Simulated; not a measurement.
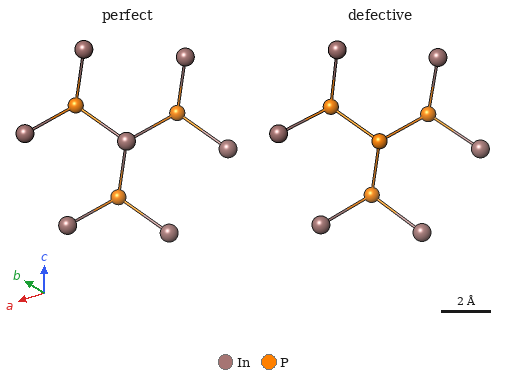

Left: perfect InP. Right: the same region with one point defect, after relaxing the atoms in a supercell of 32 sites. The picture is a ball-and-stick view of the atoms within 4.6 Å of one point, in a slice 3.4 Å thick across the line of sight, seen from a free direction.

Computed with an electronic-structure code, DFT PBE, scalar-relativistic, plane waves, PAW. Settings: plane-wave cutoff 420 eV; k-point mesh 2 × 2 × 2; occupations gaussian; smearing width 0.02 eV; mesh shifted by (0.5, 0.5, 0.5); no spin polarisation. The cell is small and the k-mesh coarse, so the numbers are rough. The axes drawn are those of the host's conventional cell.

> What kind of defect was made?

An indium atom is replaced by phosphorus.

The charge state of the cell is 0.

> How does the lattice respond?

In the host the In atom has 4 P at 2.58 Å; the P atom ends with 4 P at 2.48 Å. Of the host's atoms, a phosphorus atom moves furthest from its site, by 0.10 Å. Relaxing the atoms from the host's sites lowers the energy by 0.12 eV. At a tolerance of 0.02 Å the relaxed supercell has space group I-43m.

Wall-clock times with 32 atoms in the input, where recorded: PBE single point, 11 s; PBE relaxation, 53 s. They ran on 4 threads of Arm Neoverse V2. The times give a sense of scale, and aren't a controlled comparison. The machines were shared, and the program was a development build.
